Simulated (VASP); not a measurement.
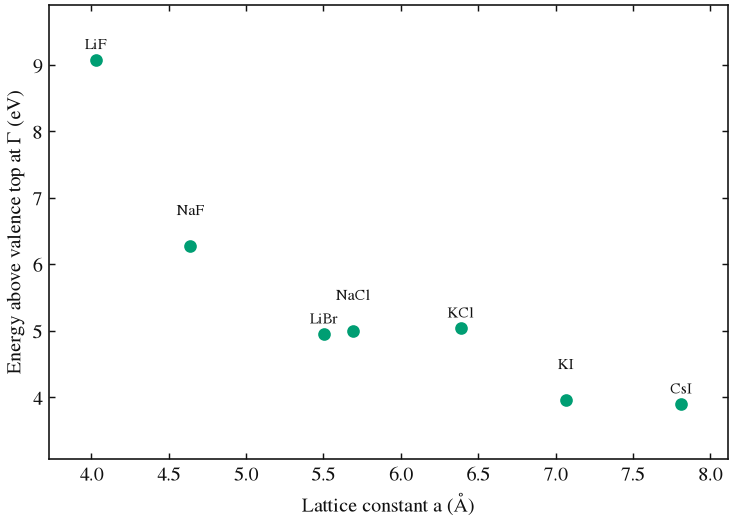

Lowest conduction level at Γ, counted from the valence-band top at Γ, for seven rocksalt crystals against the lattice constant, each in its database cell. All by VASP with PBE, without spin-orbit coupling, no moments; potentials: VASP PAW PBE potentials, release 64 (F, Li) (LiF); VASP PAW PBE potentials, release 64 (Na_pv, F) (NaF); VASP PAW PBE potentials, release 64 (Br, Li_sv) (LiBr); VASP PAW PBE potentials, release 64 (Na_pv, Cl) (NaCl); VASP PAW PBE potentials, release 64 (K_sv, Cl) (KCl); VASP PAW PBE potentials, release 64 (I, K_sv) (KI); VASP PAW PBE potentials, release 64 (Cs_sv, I) (CsI).

> Does the value at Γ follow the lattice constant?

Loosely: it tends to fall by about 1.2 eV per Å (correlation −0.88). More than one element changes from compound to compound, so size isn't the only cause. The lowest value is 3.90 eV (CsI) and the highest 9.07 eV (LiF).

| compound | a (Å) | k mesh | Γ (eV) |
| --- | --- | --- | --- |
| LiF | 4.028 | 11×11×11 | 9.07 |
| NaF | 4.640 | 10×10×10 | 6.28 |
| LiBr | 5.501 | 8×8×8 | 4.95 |
| NaCl | 5.692 | 10×10×10 | 5.00 |
| KCl | 6.387 | 8×8×8 | 5.04 |
| KI | 7.066 | 10×10×10 | 3.96 |
| CsI | 7.810 | 6×6×6 | 3.90 |

LDA, GGA and most meta-GGA functionals understate gaps. Spin-orbit coupling is left out, which matters for Cs, I and Br. NaCl and KCl: the cell was derived from a database entry in an earlier step, so it needn't be the measured one. The usual form of CsI is CsCl-type. The cells aren't all at rest for this functional, so they lie at different pressures.

Wall time of the runs with 2 atoms in the input: PBE single point (5 runs), 7.5 s to 15 min each; PBE band structure (2 runs), 7.3 s to 2.2 min each. They ran on one MPI rank of various Intel Xeon processors. Launch command: `mpirun -np 1 vasp_std > vasp.out`. Each time covers all that its run computed. The hosts were shared, so the times are rough.
